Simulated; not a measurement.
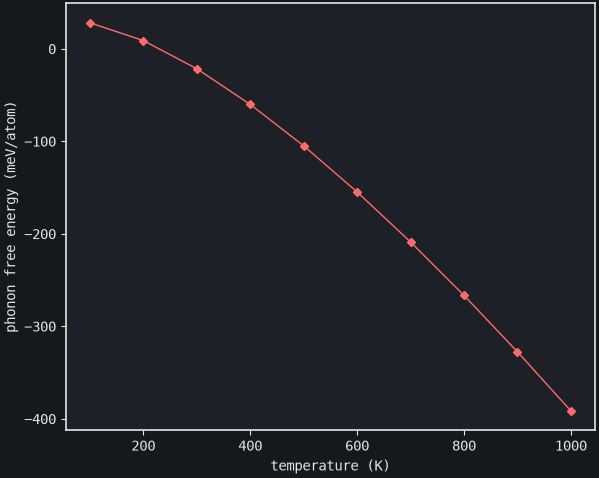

The plot gives the computed phonon free energy against temperature for GaAs, space group F-43m (No. 216).

Starting cell:
```
CELL_PARAMETERS angstrom
0.00000 2.82951 2.82951
2.82951 0.00000 2.82951
2.82951 2.82951 0.00000
ATOMIC_POSITIONS crystal
Ga 0.00000 0.00000 0.00000
As 0.75000 0.75000 0.75000
```

Computed with an electronic-structure code: plane-wave density functional theory, PAW datasets, Gaussian smearing 0.05 eV: harmonic lattice thermodynamics at fixed volume from displacements in the supercell given; kB is Boltzmann's constant. Level: PBEsol, no spin polarisation.

```csv
setting,value
PAW set,soft_2
wave cutoff,420 eV
symmetry use,detected
k mesh of unit cell,8×8×8
supercell,"(2, 2, 2)"
```

From this curve and the settings, what does the calculation give for the phonon entropy and phonon heat capacity at the same points?

The phonon entropy rises from 1.419 kB/atom at temperature 100 K to 7.563 kB/atom at 1000 K. The phonon heat capacity rises from 1.780 kB/atom at temperature 100 K to 2.980 kB/atom at 1000 K.

```
temperature (K)  phonon entropy (kB/atom)  phonon heat capacity (kB/atom)
            100                     1.419                           1.780
            200                     2.956                           2.569
            300                     4.048                           2.793
            400                     4.865                           2.880
            500                     5.513                           2.922
            600                     6.048                           2.946
            700                     6.503                           2.960
            800                     6.899                           2.969
            900                     7.249                           2.976
           1000                     7.563                           2.980
```

Time and hardware: the PBEsol phonon run behind this took 2.8 min of wall time on 4 threads of Intel Xeon at 2.5 GHz (Skylake/Cascade Lake), with a peak memory of 1.8 GiB. Launch command: `dft run input.yaml --threads 4 --pin off --max-ram 7168MiB --backend cpu --events-out ev --progress --plain --runs-dir out`. The host was shared, so the time is rough. The program was a development build.
